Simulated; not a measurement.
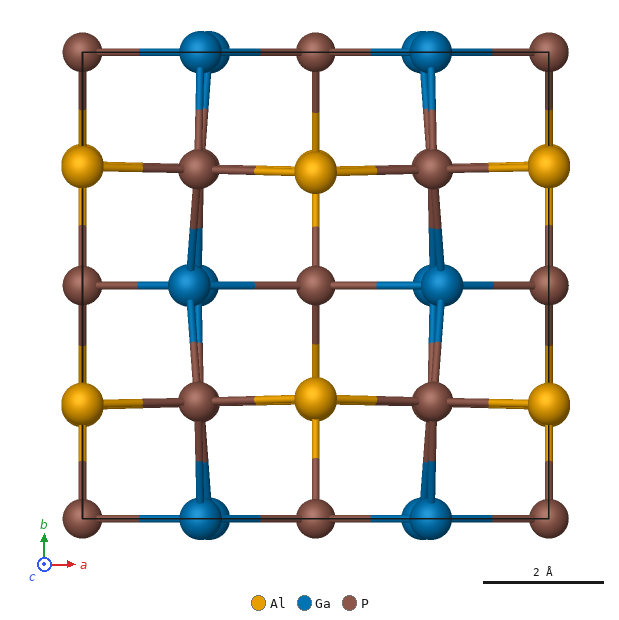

Ball-and-stick drawing of the structure, looking along the c axis. The conventional unit cell is outlined; an atom on or near a face, edge or corner is repeated at each equivalent position.

Cell constants: a = 7.792 Å, b = 7.792 Å, c = 11.004 Å, α = 90.00°, β = 90.00°, γ = 90.00°.

The composition is Al4Ga4P7.

Q: What are the crystal system and the lattice centring?

A: Body-centred orthorhombic.

Q: How many neighbours does P have, and of what kind?

A: Each P has two Ga and two Al in a distorted tetrahedral arrangement (about 2.4 Å to Ga, 2.4 Å to Al).

Q: How do the bonded atoms link up through the crystal?

A: The bonds build a three-dimensional framework.

It goes back to a structure listed in the Materials Project. Later steps of the study changed the cell or its atoms. It was set up as input for a calculation with the program.

Run time: the PBE path search behind this (15 atoms in its input) was stopped at its time limit after 38 min of wall time on 4 threads of Arm Neoverse V1, with a peak memory of 2.9 GiB. The host was shared, and the program was a development build.
